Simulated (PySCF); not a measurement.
# Charges calculation, with input and output: Li2O

System: Li2O (Fm-3m, 3 atoms in the cell).
Method: Kohn-Sham DFT of a periodic cell in Gaussian orbitals, PBE0(a), pob-dzvp-rev2 (all-electron), no spin polarisation (PySCF 2.14.0).

The structure derives from a Materials Project entry. It belongs to a series of runs on one base structure; here: exact exchange share = 0.1.

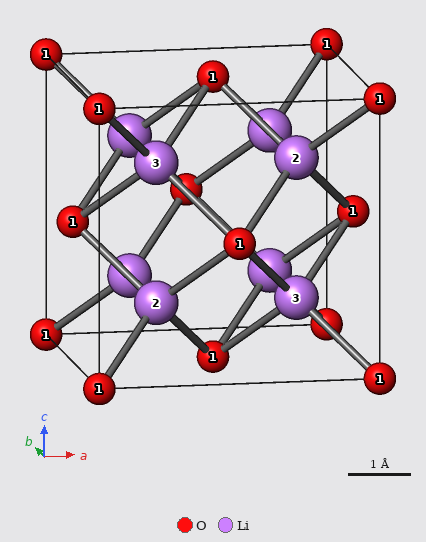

Fig. 1: The structure as given in the input (ball-and-stick view of the cell 4 times as large as that of the calculation, set on its symmetry axes, seen slightly off an axis; atoms are numbered from 1 in the order of the input). An atom can appear more than once, as a periodic image. Near neighbours in the periodic cell (some may lie outside the picture): O has 8 Li at 2.02 Å; Li has 4 O at 2.02 Å.

## Results in brief

```tsv
quantity	value
outcome	converged
space group (tolerance 0.01 Å)	Fm-3m (225)
electrons in bands	14
free energy	−2456.4419 eV
total energy	−2456.4419 eV
Fermi energy	2.115 eV
gap on the k-point mesh	6.28 eV
hardware	4 threads of Arm Neoverse V2, 24 GiB of memory available, shared host
wall time	36 s (CPU time 1.8 min)
peak memory	1.8 GiB
```

## Notes

Points of doubt noted for this run: mesh coarse for exact exchange. The mesh needn't hold the band edges, so the true gap of this method can differ. The k-point mesh may be coarse for a cell of this size, so the results may not be converged.

## Input file
```python
import json
import numpy as np
from pyscf.pbc import gto, scf, dft, df

cell = gto.Cell()
cell.basis = 'pob-dzvp-rev2'
cell.fromfile('Li2O.cif')
cell.exp_to_discard = 0.1
cell.precision = 1e-08
cell.max_memory = 5040  # MB
cell.verbose = 4
cell.build()

res = {}
kpts = cell.make_kpts([3, 3, 3])
mf = dft.KRKS(cell, kpts, xc='0.1*HF + 0.9*GGA_X_PBE, GGA_C_PBE', exxdiv='ewald')
mf = mf.density_fit()
mf.with_df._cderi = 'cderi.h5'  # three-centre integrals saved by an earlier run on this cell, basis and mesh
mf.conv_tol = 1e-07
mf.max_cycle = 60

mf.kernel()
res.update(converged=bool(mf.converged), e_tot=mf.e_tot, nelec=cell.nelectron, nao=cell.nao, mesh=list(map(int, cell.mesh)), a=cell.lattice_vectors().tolist(), coords=cell.atom_coords().tolist(),
           mo_energy=[np.real(x).tolist() for x in mf.mo_energy], mo_occ=[np.real(x).tolist() for x in mf.mo_occ])
res.update(kpts=cell.get_scaled_kpts(kpts).tolist())
res['parts'] = {k: float(np.real(v)) for k, v in mf.scf_summary.items() if np.isscalar(v)}
json.dump(res, open('results.json', 'w'))
if not mf.converged:
    raise SystemExit('SCF not converged')

print('levels (eV)')
for i, kp in enumerate(res['kpts'][:40]):
    print('k %7.4f %7.4f %7.4f  ' % tuple(kp), ' '.join('%.3f' % (x * 27.211386) for x in res['mo_energy'][i][:12]))

# Mulliken populations
dm, s = np.asarray(mf.make_rdm1()), np.asarray(mf.get_ovlp())
sites = cell.aoslice_by_atom()[:, 2:]
tot = np.einsum('kij,kji->i', dm, s).real / len(kpts)
res['mulliken'] = [cell.atom_charge(i) - tot[a0:a1].sum() for i, (a0, a1) in enumerate(sites)]
print('Mulliken charges', np.round(res['mulliken'], 5))
res['meta_lowdin'] = mf.mulliken_meta()[1].tolist()
res['done'] = True
json.dump(res, open('results.json', 'w'))
```

## File Li2O.cif
```
data_Li2O
_cell_length_a 3.29066902
_cell_length_b 3.29066902
_cell_length_c 3.29066902
_cell_angle_alpha 60.00000000
_cell_angle_beta 60.00000000
_cell_angle_gamma 60.00000000
_space_group_name_H-M_alt 'P1'
_space_group_name_Hall 'P 1'
_space_group_IT_number 1
loop_
_space_group_symop_operation_xyz
'x,y,z'
loop_
_atom_site_label
_atom_site_type_symbol
_atom_site_symmetry_multiplicity
_atom_site_Wyckoff_symbol
_atom_site_fract_x
_atom_site_fract_y
_atom_site_fract_z
_atom_site_occupancy
O1 O 1 a 0.0000000000 0.0000000000 0.0000000000 1
Li1 Li 1 a 0.2500000000 0.2500000000 0.2500000000 1
Li2 Li 1 a 0.7500000000 0.7500000000 0.7500000000 1
```

Launch command:
```bash
OMP_NUM_THREADS=4 python -u run.py > log
```

## Log
```
Discarded 0 diffused primitive functions, 0 contracted functions

******** <class 'pyscf.pbc.dft.krks.KRKS'> ********
method = KRKS
initial guess = minao
damping factor = 0
level_shift factor = 0
DIIS = <class 'pyscf.scf.diis.CDIIS'>
diis_start_cycle = 1
diis_space = 8
diis_damp = 0
SCF conv_tol = 1e-07
SCF conv_tol_grad = None
SCF max_cycles = 60
direct_scf = True
direct_scf_tol = 1e-13

******** PBC SCF flags ********
N kpts = 27
Exchange divergence treatment (exxdiv) = ewald
    madelung (= occupied orbital energy shift) = 0.1737828651891699
    Total energy shift due to Ewald probe charge = -1/2 * Nelec*madelung = -1.21648005632
DF object = <pyscf.pbc.df.df.GDF object>
XC functionals = 0.1*HF + 0.9*GGA_X_PBE, GGA_C_PBE
small_rho_cutoff = 0
radial grids:
    Treutler-Ahlrichs [JCP 102, 346 (1995); DOI:10.1063/1.469408] (M4) radial grids

becke partition: Becke, JCP 88, 2547 (1988); DOI:10.1063/1.454033
pruning grids: <function nwchem_prune>
grids dens level: 3
symmetrized grids: False
atomic radii adjust function: <function treutler_atomic_radii_adjust>
Set gradient conv threshold to 0.000316228

******** <class 'pyscf.pbc.df.rsdf_builder._RSNucBuilder'> ********
mesh = [11 11 11] (1331 PWs)
ke_cutoff = 12.761555411769994
omega = 0.45130905850365344
exclude_d_aux = False
exclude_dd_block = True
j2c_eig_always = False
has_long_range = True
tot grids = 38612
cell vol = 170.033389  sum(weights) = 169.992247
nelec by numeric integration = 13.999913556912736
init E= -91.7494231455287
  HOMO = 0.0645956506828  LUMO = 0.272725717761  gap/eV = 5.66351
nelec by numeric integration = 14.000125069922042
cycle= 1 E= -90.2696533649076  delta_E= 1.48  |g|= 0.74  |ddm|= 24.5
  HOMO = 0.0935344629585  LUMO = 0.312083753254  gap/eV = 5.94703
nelec by numeric integration = 14.000124099568596
cycle= 2 E= -90.2699532196042  delta_E= -0.0003  |g|= 0.615  |ddm|= 1.05
  HOMO = 0.0683380804374  LUMO = 0.306734512872  gap/eV = 6.48710
nelec by numeric integration = 14.000122806435767
cycle= 3 E= -90.2714212367301  delta_E= -0.00147  |g|= 0.411  |ddm|= 0.587
  HOMO = 0.0782013570862  LUMO = 0.308700018675  gap/eV = 6.27219
nelec by numeric integration = 14.000123553076524
cycle= 4 E= -90.2725737480534  delta_E= -0.00115  |g|= 0.0162  |ddm|= 0.251
  HOMO = 0.0777671628598  LUMO = 0.308515170984  gap/eV = 6.27897
nelec by numeric integration = 14.000123519236183
cycle= 5 E= -90.2725754999209  delta_E= -1.75e-06  |g|= 0.000987  |ddm|= 0.0103
  HOMO = 0.0777501087194  LUMO = 0.308505015821  gap/eV = 6.27916
nelec by numeric integration = 14.000123516960484
cycle= 6 E= -90.2725755076025  delta_E= -7.68e-09  |g|= 0.000159  |ddm|= 0.000658
  HOMO = 0.0777378304365  LUMO = 0.30850060196  gap/eV = 6.27937
```

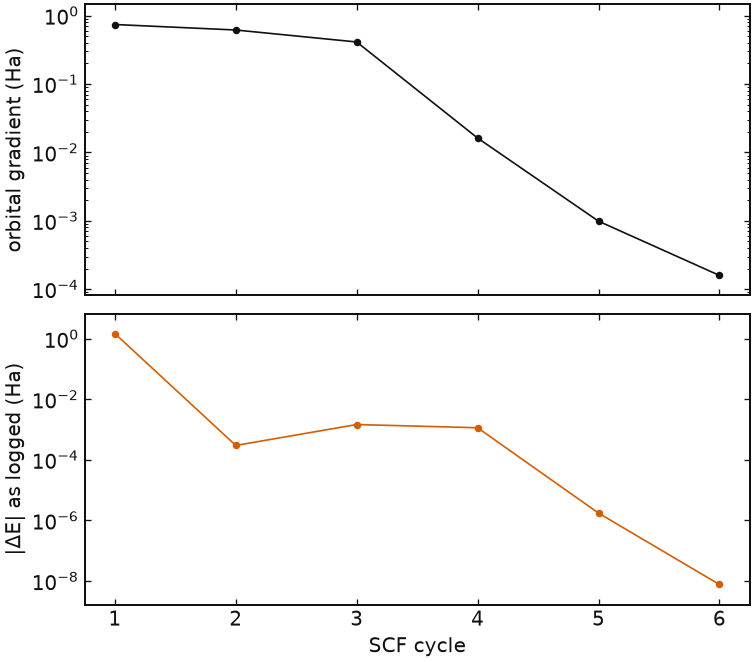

Fig. 2: Convergence of the self-consistent field: orbital gradient and size of the energy change against the SCF cycle. The residual falls at every step.

```
nelec by numeric integration = 14.000123515803025
Extra cycle  E= -90.2725755071642  delta_E= 4.38e-10  |g|= 0.000296  |ddm|= 0.000252
converged SCF energy = -90.2725755071642
levels (eV)
k  0.0000  0.0000  0.0000   -505.183 -42.167 -41.868 -13.450 2.115 2.115 2.115 8.395 15.556 15.557 15.558 23.163
k  0.0000  0.0000  0.3333   -505.182 -42.083 -41.935 -13.256 -0.080 1.777 1.777 10.883 14.672 15.830 15.833 20.929
k  0.0000  0.0000  0.6667   -505.182 -42.083 -41.935 -13.256 -0.080 1.777 1.777 10.883 14.672 15.830 15.833 20.929
k  0.0000  0.3333 -0.0000   -505.182 -42.083 -41.935 -13.256 -0.080 1.777 1.778 10.883 14.672 15.830 15.832 20.929
k  0.0000  0.3333  0.3333   -505.179 -42.079 -41.932 -13.202 0.680 1.068 1.068 9.416 16.480 16.482 17.272 17.732
k  0.0000  0.3333  0.6667   -505.180 -42.003 -42.003 -13.126 -0.073 0.632 1.242 11.246 14.150 16.710 17.122 20.874
k  0.0000  0.6667 -0.0000   -505.182 -42.083 -41.935 -13.256 -0.080 1.777 1.778 10.883 14.672 15.830 15.832 20.929
k  0.0000  0.6667  0.3333   -505.180 -42.003 -42.003 -13.126 -0.073 0.632 1.242 11.246 14.150 16.710 17.122 20.874
k  0.0000  0.6667  0.6667   -505.179 -42.079 -41.932 -13.202 0.680 1.068 1.068 9.416 16.480 16.482 17.272 17.732
k  0.3333 -0.0000 -0.0000   -505.182 -42.083 -41.935 -13.256 -0.080 1.777 1.777 10.883 14.673 15.830 15.831 20.929
k  0.3333 -0.0000  0.3333   -505.179 -42.079 -41.932 -13.203 0.681 1.067 1.068 9.415 16.480 16.481 17.275 17.733
k  0.3333 -0.0000  0.6667   -505.180 -42.003 -42.003 -13.126 -0.074 0.633 1.242 11.246 14.150 16.708 17.124 20.874
k  0.3333  0.3333 -0.0000   -505.179 -42.079 -41.932 -13.203 0.681 1.067 1.068 9.415 16.480 16.481 17.275 17.732
k  0.3333  0.3333  0.3333   -505.182 -42.083 -41.935 -13.256 -0.080 1.777 1.777 10.883 14.673 15.830 15.831 20.929
k  0.3333  0.3333  0.6667   -505.180 -42.003 -42.003 -13.126 -0.074 0.633 1.242 11.246 14.150 16.708 17.124 20.874
k  0.3333  0.6667 -0.0000   -505.180 -42.003 -42.003 -13.126 -0.074 0.633 1.242 11.246 14.150 16.708 17.124 20.874
k  0.3333  0.6667  0.3333   -505.180 -42.003 -42.003 -13.126 -0.074 0.633 1.242 11.246 14.150 16.707 17.124 20.875
k  0.3333  0.6667  0.6667   -505.180 -42.003 -42.003 -13.126 -0.073 0.632 1.242 11.246 14.151 16.708 17.122 20.874
k  0.6667 -0.0000 -0.0000   -505.182 -42.083 -41.935 -13.256 -0.080 1.777 1.777 10.883 14.673 15.830 15.831 20.929
k  0.6667 -0.0000  0.3333   -505.180 -42.003 -42.003 -13.126 -0.074 0.633 1.242 11.246 14.150 16.708 17.124 20.874
k  0.6667 -0.0000  0.6667   -505.179 -42.079 -41.932 -13.203 0.681 1.067 1.068 9.415 16.480 16.481 17.275 17.733
k  0.6667  0.3333 -0.0000   -505.180 -42.003 -42.003 -13.126 -0.074 0.633 1.242 11.246 14.150 16.708 17.124 20.874
k  0.6667  0.3333  0.3333   -505.180 -42.003 -42.003 -13.126 -0.073 0.632 1.242 11.246 14.151 16.708 17.122 20.874
k  0.6667  0.3333  0.6667   -505.180 -42.003 -42.003 -13.126 -0.074 0.633 1.242 11.246 14.150 16.707 17.124 20.875
k  0.6667  0.6667 -0.0000   -505.179 -42.079 -41.932 -13.203 0.681 1.067 1.068 9.415 16.480 16.481 17.275 17.732
k  0.6667  0.6667  0.3333   -505.180 -42.003 -42.003 -13.126 -0.074 0.633 1.242 11.246 14.150 16.708 17.124 20.874
k  0.6667  0.6667  0.6667   -505.182 -42.083 -41.935 -13.256 -0.080 1.777 1.777 10.883 14.673 15.830 15.831 20.929
Mulliken charges [-1.00153  0.50077  0.50077]
 ** Mulliken pop on meta-lowdin orthogonal AOs **
 ** Mulliken pop  **
pop of  0 O 1s            1.99994
pop of  0 O 2s            1.76913
pop of  0 O 3s            0.00375
pop of  0 O 2px           1.75476
pop of  0 O 2py           1.75470
pop of  0 O 2pz           1.75471
pop of  0 O 3px           0.00983
pop of  0 O 3py           0.00983
pop of  0 O 3pz           0.00983
pop of  0 O 3dxy          0.00087
pop of  0 O 3dyz          0.00110
pop of  0 O 3dz^2         0.00064
pop of  0 O 3dxz          0.00110
pop of  0 O 3dx2-y2       0.00087
pop of  1 Li 1s           1.99896
pop of  1 Li 2s           0.41619
pop of  1 Li 3s           0.00110
pop of  1 Li 2px          0.01607
pop of  1 Li 2py          0.01607
pop of  1 Li 2pz          0.01607
pop of  2 Li 1s           1.99896
pop of  2 Li 2s           0.41619
pop of  2 Li 3s           0.00110
pop of  2 Li 2px          0.01607
pop of  2 Li 2py          0.01607
pop of  2 Li 2pz          0.01607
 ** Mulliken atomic charges  **
charge of    0O =     -1.07106
charge of    1Li =      0.53553
charge of    2Li =      0.53553
```
